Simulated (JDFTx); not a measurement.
# Geometry relaxation of VO2 (part 4 of 4)

VO2 (P4₂/mnm, 6 atoms in the cell); Kohn-Sham DFT of a periodic cell, PBE with D3(BJ), PseudoDojo-SR-PBE-0.5-standard, spin-polarised (JDFTx 1.7.0 (patched build)); cutoff 1142.88 eV, 2×2×4 k-mesh, fermi-dirac of 0.05 eV, collinear spins. The structure derives from a Materials Project entry. The settings are looser than a standard set-up, so the numbers are not reference values.

Geometry of the input (Å; fractional positions):
```
4.5072  0.0000  0.0000
0.0000  4.5072  0.0000
0.0000  0.0000  3.0444
V  0.5000  0.5000  0.5000
V  0.0000  0.0000  0.0000
O  0.2004  0.7996  0.5000
O  0.7996  0.2004  0.5000
O  0.7004  0.7004  0.0000
O  0.2996  0.2996  0.0000
```

### Trajectory as extended XYZ, continued
```
6
Lattice="4.5358 0.0000 0.0000 0.0000 4.5358 0.0000 0.0000 0.0000 2.8396" Properties=species:S:1:pos:R:3:forces:R:3 step=9 energy=-5641.01941
V     2.2679    2.2679    1.4198    0.0000   0.0000   0.0000
V     0.0000    0.0000    0.0000    0.0000   0.0000   0.0000
O     0.9139    3.6220    1.4198    0.0009  -0.0009   0.0000
O     3.6220    0.9139    1.4198   -0.0009   0.0009   0.0000
O     3.1818    3.1818    0.0000    0.0009   0.0009   0.0000
O     1.3541    1.3541    0.0000   -0.0009  -0.0009   0.0000
```

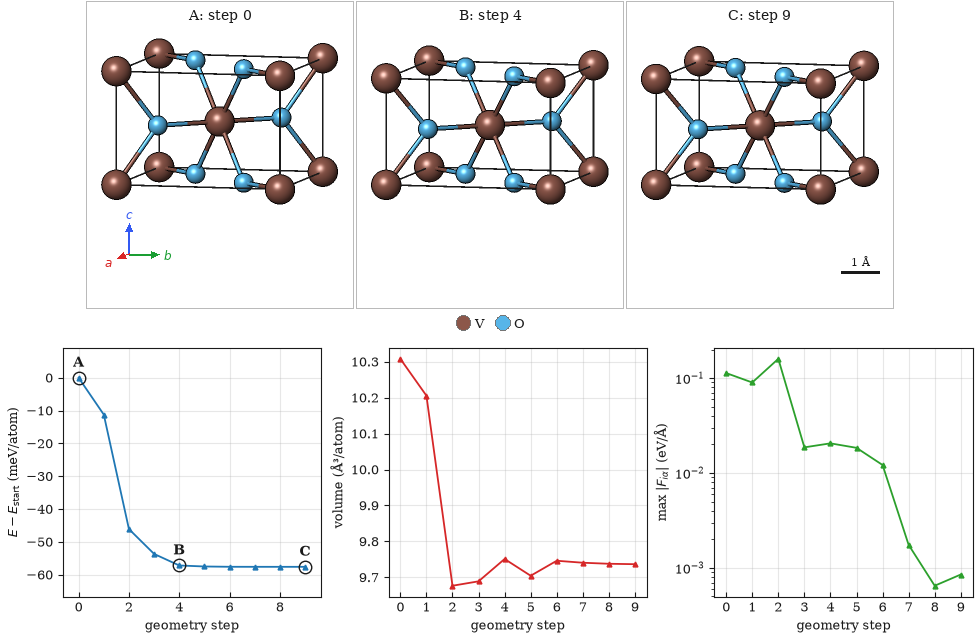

Frames of the relaxation (ball-and-stick view of the cell of the calculation, seen slightly off an axis) above the curves, on which the letters mark them (steps are counted from 0).

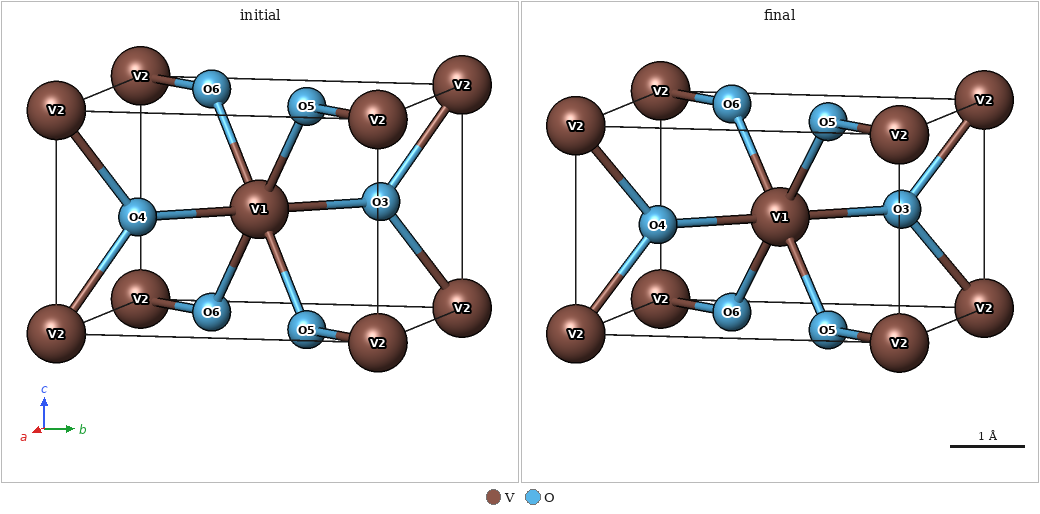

Before (left) and after (right) the relaxation, at one scale (ball-and-stick view of the cell of the calculation, seen slightly off an axis). The largest moves relative to the cell, 0.007 Å, are those of O3, O4, O5 and O6. V stays in place. The drawn cell changes as follows: a = b 4.507 → 4.536 Å (+0.6 %), c 3.044 → 2.840 Å (−6.7 %); the volume changes by −5.5 %. Among the contacts that change: V1–O5 1.987 → 1.920 Å, V1–O3 1.910 → 1.915 Å. Among the angles that change: O5–V1–O6 80.0° → 84.6°, V2–O3–V2 100.0° → 95.4°, O5–V1–O5 100.0° → 95.4°. The space group stays P4_2/mnm (No. 136). Over 9 geometry steps the energy falls by 57.6 meV per atom. Largest force component: 0.11 eV/Å at the start, 0.00085 eV/Å at the end. (Atoms are counted from 1 in the order of the input.)

Time and hardware: the PBE+D3(BJ) cell relaxation behind this (6 atoms in its input) took 5.9 min of wall time on one thread of AMD EPYC 9R45 (Zen 5). Command: `jdftx -c 1 -i VO2.in -o VO2.out`. The host was shared, so the time is rough.
